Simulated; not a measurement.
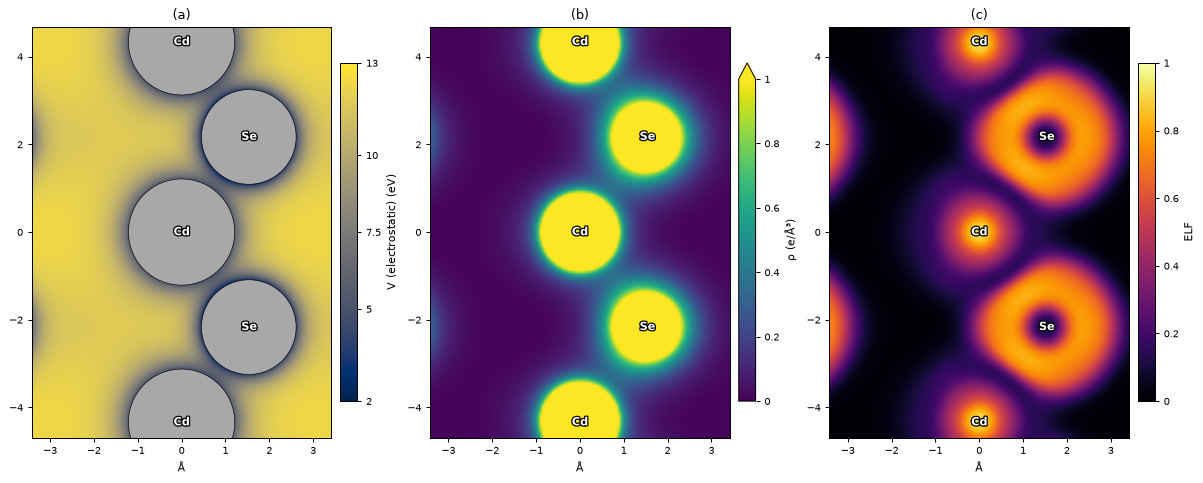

Figure. CdSe. (a) electrostatic potential (local pseudopotential plus Hartree) felt by an electron; (b) valence charge density (pseudo); (c) electron localisation function on the (101) plane of the conventional cell. Grey discs cover the atomic cores in the potential map.

Space group F-43m; a structure taken from a database or generated by program, which may or may not match a known phase; changed on purpose from its base cell (volume × 0.97).

All numbers below come from DFT PBE, scalar-relativistic, plane waves, PAW.

In a PAW calculation such maps are meaningful between the atoms, not at the nuclei.

```
Cd Se
1.0
     6.13423    0.00000    0.00000
     0.00000    0.00000   -6.13423
     0.00000    6.13423    0.00000
Cd Se
4 4
Direct
  0.50000 0.50000 0.00000
  0.00000 0.50000 0.50000
  0.00000 0.00000 0.00000
  0.50000 0.00000 0.50000
  0.25000 0.75000 0.25000
  0.75000 0.75000 0.75000
  0.75000 0.25000 0.25000
  0.25000 0.25000 0.75000
```

Question: Interpret the plot.

Answer:
- Atoms in the plane: Cd and Se.
- Cd–Se (2.66 Å): ρ is about 0.37 e/Å³ halfway; the ELF is about 0.40 at the midpoint.
- Between the atoms the lowest density in this plane is 0.008 e/Å³.
- The features right at Cd lie inside the PAW spheres, where the map follows smoothed inner orbitals and isn't to be read closely.
- Outside the cores the potential energy rises away from the atoms and is highest about 2.6 Å from the nearest atoms; its zero is arbitrary.

Question: Does the calculation give a band gap?

Answer: It is gapped, with a Kohn–Sham gap of 0.56 eV on the k-point mesh (the band edges may lie off the mesh, which would make the gap smaller).

Cost: the PBE single point behind this (2 atoms in its input) took 4 s (wall time) on one thread of Intel Xeon Platinum 8488C (Sapphire Rapids), with a peak memory of 0.43 GiB. Launch command: `dft run input.yaml --threads 1 --pin off --max-ram 2560MiB --backend cpu --events-out ev --progress --plain --runs-dir out`. The host was shared with other jobs. The program was a development build.
